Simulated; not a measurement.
Start from this file.

```yaml
crystal:
  lattice:
    - [3.98225, 0.00000, 0.00000]
    - [-1.99113, 3.44873, 0.00000]
    - [0.00000, 0.00000, 6.57596]
  atoms:
    - { symbol: Si, position: [0.66667, 0.33333, 0.87463] }
    - { symbol: Si, position: [0.33333, 0.66667, 0.37463] }
    - { symbol: Ge, position: [0.66667, 0.33333, 0.50036] }
    - { symbol: Ge, position: [0.33333, 0.66667, 0.00036] }
```

Interpret the file: composition, symmetry and coordination.

Answer. Composition: SiGe. It belongs to space group P6_3mc (No. 186) and has a primitive hexagonal lattice. Structure type: wurtzite. With Z = 2, the cell contains 2 Si, 2 Ge. Each Si atom is coordinated by four Ge in a tetrahedral arrangement at 2.44 to 2.46 Å. The neighbours of Ge are four Si in a tetrahedral arrangement at 2.44 to 2.46 Å. The bonds build a three-dimensional framework.

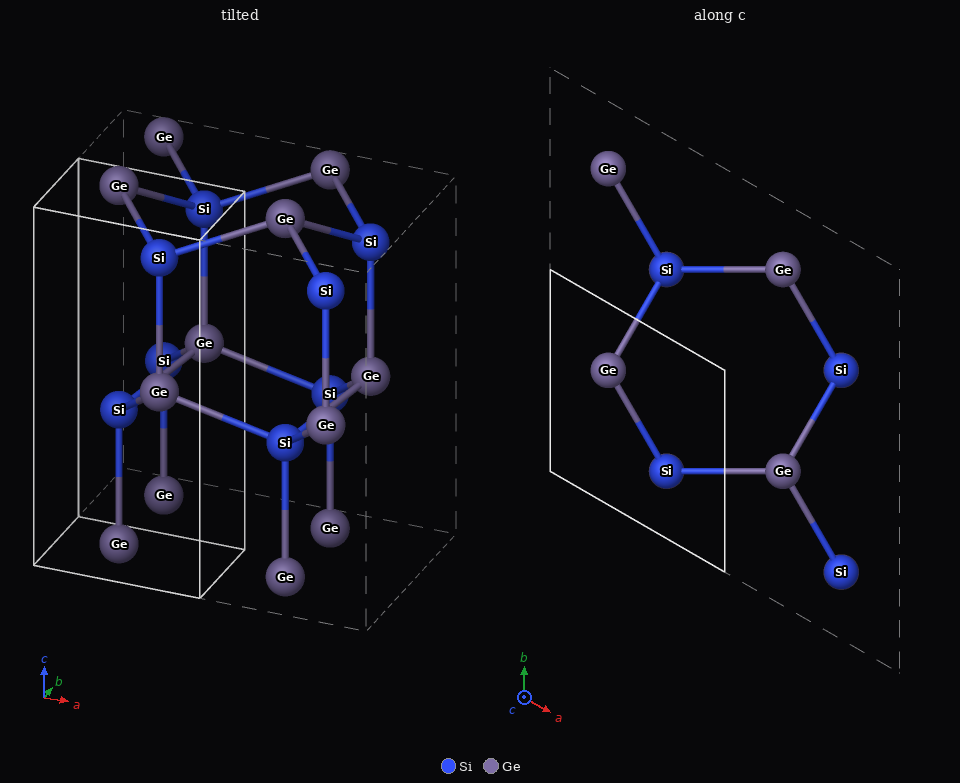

Structure drawing (ball-and-stick), viewed slightly off an axis and along the c axis. 2×2×1 cells are drawn; the solid outline is the conventional unit cell.

The cell started as a structure listed in the Materials Project. The cell was then strained or its atoms displaced on purpose. It was relaxed at fixed volume with DFT r2SCAN, scalar-relativistic, plane waves, PAW.

At this level of theory the cell isn't at rest (stretched, at -4 GPa), so its distances can differ from those at equilibrium, the more so the softer the solid.

The r2SCAN fixed-volume relaxation behind this (4 atoms in its input) needed 56 s of wall time on one thread of Arm Neoverse V2, with a peak memory of 0.53 GiB. The command was `dft run input.yaml --threads 1 --pin off --max-ram 2560MiB --backend cpu --events-out ev --progress --plain --runs-dir out`. The host was shared with other jobs. The program was a development build.
